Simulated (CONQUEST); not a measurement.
# TlCl: 7 runs along one coordinate

System: TlCl (2 atoms in the cell).
Method: Kohn-Sham DFT of a periodic cell, PBE, PseudoDojo NC PBE, no spin polarisation (CONQUEST 1.3).

The 7 runs differ only in the geometry, by an even scaling of the cell at fixed fractional positions. The structure derives from an entry of the Crystallography Open Database.

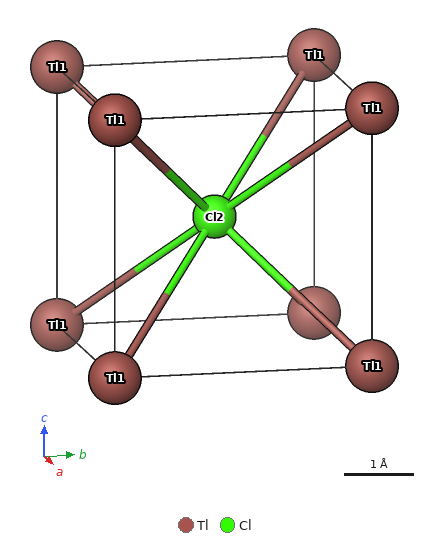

Figure 1. The structure of run 4 (ball-and-stick view of the cell of the calculation, seen slightly off an axis; atoms are numbered from 1 in the order of the input).

## Input of run 4
```
IO.Title TlCl
IO.Coordinates coords.dat
IO.FractionalAtomicCoords T
IO.Iprint 2
IO.Iprint_init 1
General.NumberOfSpecies 2
General.PseudopotentialType hamann
AtomMove.TypeOfRun static
AtomMove.FullStress T
Grid.PointsAlongX 36
Grid.PointsAlongY 36
Grid.PointsAlongZ 36
DM.SolutionMethod diagon
Diag.MPMesh T
Diag.GammaCentred T
Diag.MPMeshX 7
Diag.MPMeshY 7
Diag.MPMeshZ 7
Diag.kT 0.00183747
minE.SCTolerance 1e-6
SC.MaxIters 100
IO.AtomChargeOutput T
%block ChemicalSpeciesLabel
1 204.380 Tl
2 35.450 Cl
%endblock
```

Command:
```bash
Conquest
```

Lattice vectors (Å) and fractional positions of run 4:
```
   3.834000    0.000000    0.000000
   0.000000    3.834000    0.000000
   0.000000    0.000000    3.834000
Tl  0.000000  0.000000  0.000000
Cl  0.500000  0.500000  0.500000
```

Run 5 has the same physical settings and fractional positions; its lattice vectors (Å) are:
```
   3.859391    0.000000    0.000000
   0.000000    3.859391    0.000000
   0.000000    0.000000    3.859391
```

## Results, with one run withheld

| run | volume per atom (Å³) | free energy per atom, from the lowest run given (meV) | pressure (GPa) | gap on the mesh (eV) |
| --- | --- | --- | --- | --- |
| 1 | 26.488 | 25.72 | 3.22 | 2.54 |
| 2 | 27.052 | 16.11 | 2.29 | 2.56 |
| 3 | 27.615 | 9.00 | 1.92 | 2.59 |
| 4 | 28.179 | 3.33 | 1.18 | 2.61 |
| 5 | 28.743 | ? | ? | ? |
| 6 | 29.306 | 0.00 | −0.09 | 2.66 |
| 7 | 29.870 | 0.36 | −0.13 | 2.68 |

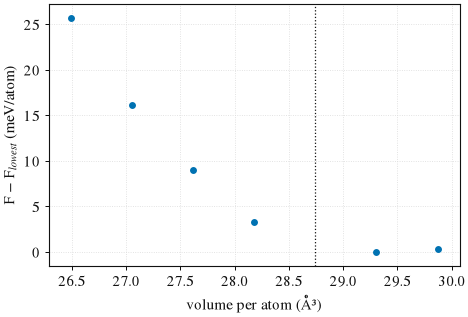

Figure 2. Free energy per atom of the runs given; the dotted line marks run 5.

What should run 5 give?

A cubic polynomial in V^(−2/3) (the Birch–Murnaghan form), fitted to the 6 runs given, misses them by at most 0.39 meV per atom. With x = V^(−2/3) − 0.10834 Å⁻², it reads F = 4.744 + 3093 x + 4.6726e+05 x² − 2.6355e+06 x³ (meV per atom). At run 5 it gives 0.75 meV per atom, and the run itself gives 0.52. The slope of the fit gives a pressure −dF/dV of 0.56 GPa there, and the run prints 0.44 GPa. The two needn't agree exactly: the fit is approximate, and the printed stress carries an error of its own. The fit has its minimum at 29.342 Å³ per atom, where V d²F/dV² gives 26.4 GPa: the bulk modulus at this level, since symmetry fixes the shape and the positions. The gap on the mesh goes, without turning, from 2.54 eV in run 1 to 2.68 eV in run 7; run 5 has 2.64 eV. These are gaps of this functional on this mesh, which can miss the band edges; they aren't the measured gap.

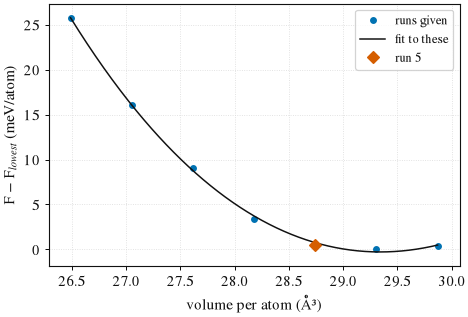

Figure 3. The fit and the withheld run.

## Some lines of the output (run 5)
```
[...]
      Using Fermi-Dirac smearing
          DFT Total Energy                 :       -77.246336450448666 Ha
          DFT Total Energy                 :       -77.264090550094934 Ha
          DFT Total Energy                 :       -77.264964387957804 Ha
          DFT Total Energy                 :       -77.264980252320754 Ha
          DFT Total Energy                 :       -77.264983990682538 Ha
          DFT Total Energy                 :       -77.264984009196240 Ha
          DFT Total Energy                 :       -77.264984082157540 Ha
      |* DFT total energy        =       -77.264984082157540 Ha
    force: Average pressure:      0.44317761 GPa
```

Notes: Also noted for this run: readDiagInfo: matrix size is a prime number 31; readDiagInfo: prime: set block_size_c = block_size_r = 1. Spin–orbit coupling is left out, which matters for Tl. With a small basis of atomic orbitals these values can differ much from converged plane-wave results.

Time and hardware: 7 timed runs behind this (PBE equation of state) took 50 to 60 s of wall time each (median 57 s), on one thread of AMD EPYC 7R43 (Zen 3). The hosts were shared with other jobs, which can slow a run.
